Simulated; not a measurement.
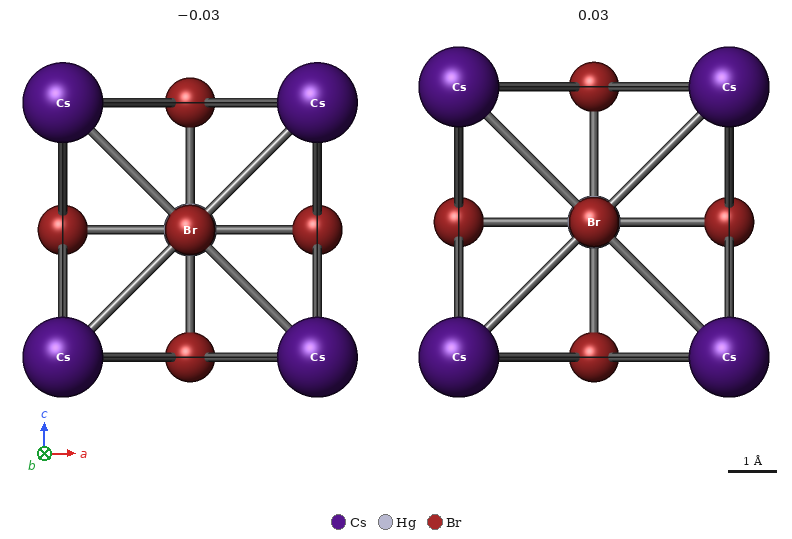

Crystalline CsHgBr3 (set up in Pm-3m), under equal strain along all axes (cell held, atoms fixed by symmetry), with energies (extrapolated to zero smearing) counted from the relaxed crystal, which is the row at zero. The picture shows the first and the last member. A ball-and-stick model of the cell of the calculation, seen along the b axis.

Computed with an electronic-structure code: DFT PBEsol, scalar-relativistic, plane waves, PAW. Set-up: plane-wave cutoff 420 eV; k-point mesh 6 × 6 × 6; occupations gaussian; smearing width 0.1 eV; no spin polarisation.

| strain | energy (meV/atom) | a (Å) |
| --- | --- | --- |
| −0.03 | 27.99 | 5.368 |
| −0.02 | ? | ? |
| −0.01 | 2.80 | 5.479 |
| 0.0 | 0.00 | 5.534 |
| 0.01 | 2.70 | 5.589 |
| 0.02 | 10.23 | 5.645 |
| 0.03 | 21.97 | 5.700 |

One row is withheld. What does the calculation give there?

Answer. A parabola through three neighbouring rows (−0.03, −0.01, 0.0) gives, with Lagrange weights, (0.3333)(27.99) + (1.0000)(2.80) + (−0.3333)(0.00) = 12.13 meV/atom. The calculation gives 11.86 meV/atom (a = 5.423 Å). The estimate is 0.27 meV/atom too high. From the first member to the last: Br–Cs 3.796 → 4.030 Å, Br–Hg 2.684 → 2.850 Å.

The whole series:

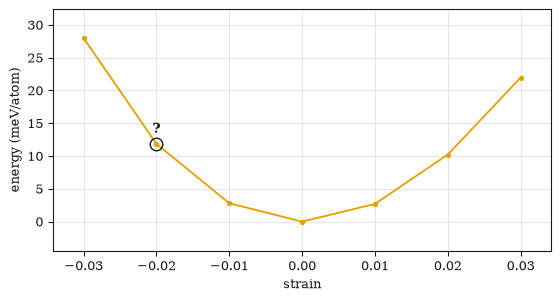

Whether another phase lies lower wasn't checked.

Timing: 7 of the runs behind this (PBEsol single point; inputs of 5 atoms) took 5.5 to 6.3 s of wall time each (median 5.9 s), on one thread of Arm Neoverse V1 or Intel Xeon Platinum 8175M (Skylake/Cascade Lake). Launch command: `dft run input.yaml --threads 1 --pin off --max-ram 2560MiB --backend cpu --events-out ev --progress --plain --runs-dir out`. The hosts were shared, and the program was a development build.
